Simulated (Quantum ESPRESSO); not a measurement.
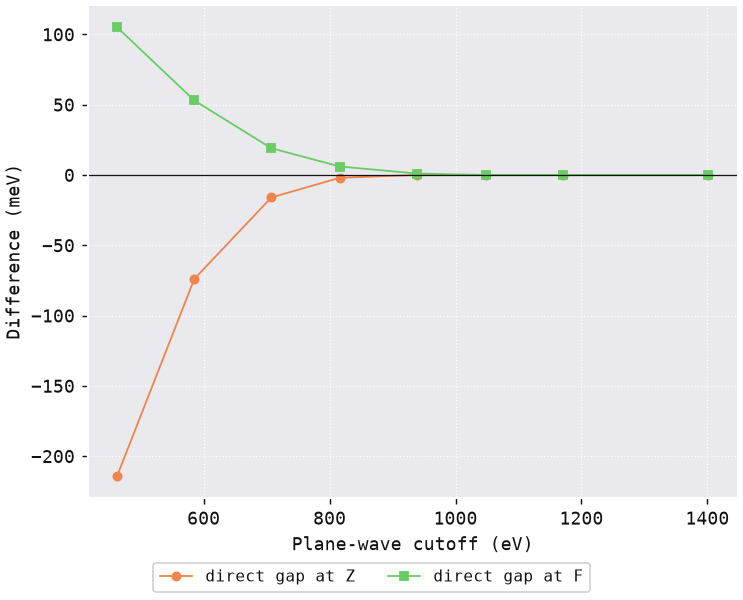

Gaps of InSe, space group R3m, 4 atoms in the primitive cell (a = 4.000 Å, c = 25.320 Å (hexagonal axes)) as the plane-wave cutoff is raised, all else fixed. The plot shows differences from the last run. In reduced coordinates of the cell that was run, Z is (0.5, 0.5, 0.5) and F is (0.5, 0.5, 0). Method: PBE, unnamed-code NC SR PBE, no spin polarisation, no spin-orbit coupling, 4×4×4 k mesh, Fermi-Dirac smearing of 0.05 eV (Quantum ESPRESSO 7.5).

Question: How well are these gaps converged with the plane-wave cutoff?

Answer: The direct gap at Z starts −214 meV from the last run and stays within 10 meV of it from 816.3 eV on. The direct gap at F starts +105 meV from the last run and stays within 10 meV of it from 816.3 eV on.

```csv
plane-wave cutoff,direct gap at Z (eV),direct gap at F (eV)
462.6 eV,0.214,2.790
585 eV,0.354,2.738
707.5 eV,0.412,2.704
816.3 eV,0.426,2.691
938.8 eV,0.428,2.686
1048 eV,0.428,2.685
1170 eV,0.428,2.685
1401 eV,0.428,2.685
```

The k mesh is coarse (spacing up to 0.46 Å⁻¹), so the values aren't converged. Spin-orbit coupling is left out, which matters for In and Se. LDA, GGA and most meta-GGA functionals understate gaps.

Cost: 8 timed runs behind this (PBE single point; inputs of 4 atoms) took 46 s to 9 min of wall time each (median 4 min), on one thread of Arm Neoverse V2. Launch command: `OMP_NUM_THREADS=1 pw.x -in pw.in > pw.out`. The hosts were shared with other jobs, which can slow a run.
